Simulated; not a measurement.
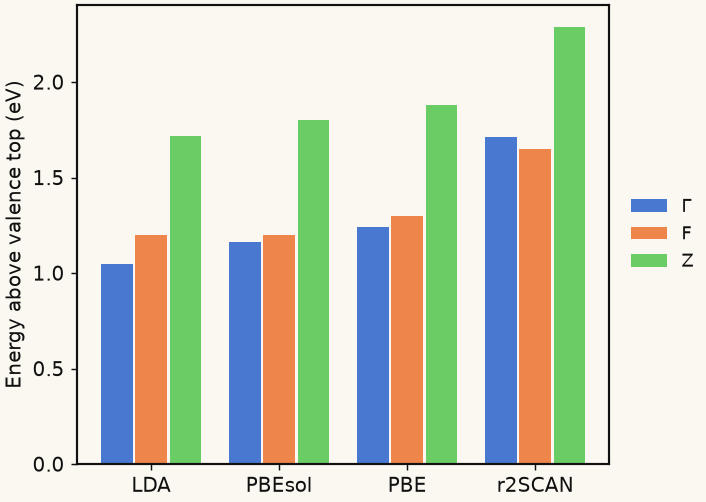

Lowest conduction level at each named k point, counted from the valence-band top at Γ, by several methods on one cell of AlGaAs₂, space group R3m, 4 atoms in the primitive cell, volume scaled by a factor 0.94; a = 3.929 Å, c = 19.237 Å (hexagonal axes). All runs are without spin-orbit coupling and carry no moments. In reduced coordinates of the cell that was run, F is (0.5, 0.5, 0) and Z is (0.5, 0.5, 0.5). The cell is at 8 GPa in PBE.

> Does r2SCAN shift these levels rigidly from PBE?

The shifts are +0.47 eV at Γ, +0.35 eV at F and +0.41 eV at Z, and at points that aren't plotted +0.38 eV (L): over the named points that both runs hold, a spread of 0.12 eV on a mean of 0.40 eV, so one shift describes them only roughly.

> How do the methods rank at Γ?

From low to high: LDA 1.05, PBEsol 1.16, PBE 1.24, r2SCAN 1.71 eV.

| method | program | Γ (eV) | F (eV) | Z (eV) |
| --- | --- | --- | --- | --- |
| LDA | unnamed code | 1.05 | 1.20 | 1.72 |
| PBEsol | unnamed code | 1.16 | 1.20 | 1.80 |
| PBE | unnamed code | 1.24 | 1.30 | 1.88 |
| r2SCAN | unnamed code | 1.71 | 1.65 | 2.29 |

Settings. LDA: built-in PAW, 8×8×8 k mesh, 420 eV cutoff, Fermi-Dirac smearing of 0.05 eV. PBEsol: built-in PAW, 8×8×8 k mesh, 420 eV cutoff, Fermi-Dirac smearing of 0.05 eV. PBE: built-in PAW, 8×8×8 k mesh, 420 eV cutoff, Fermi-Dirac smearing of 0.05 eV. r2SCAN: built-in PAW, 8×8×8 k mesh, 500 eV cutoff, Fermi-Dirac smearing of 0.05 eV.

Spin-orbit coupling is left out, which matters for As. LDA, GGA and most meta-GGA functionals understate gaps. The cell comes from a database of computed structures, and whether it is the stable form of this composition wasn't checked. LDA, PBEsol and r2SCAN: the PAW data sets were made with another functional. In reduced coordinates of the cell that was run, L is (0.5, 0, 0).

Wall times with 4 atoms in the input: LDA single point, 5.1 s on 2 threads; PBE single point, 6.5 s on 2 threads; PBEsol single point, 14 s on one thread; r2SCAN single point, 34 s on 2 threads. They ran on various AMD EPYC, Arm Neoverse and Intel Xeon processors. Launch command of the longest: `dft run input.yaml --threads 2 --pin off --max-ram 5632MiB --backend cpu --events-out ev --progress --plain --runs-dir out`. The times give a sense of scale, and aren't a controlled comparison. The hosts were shared, and the program was a development build.
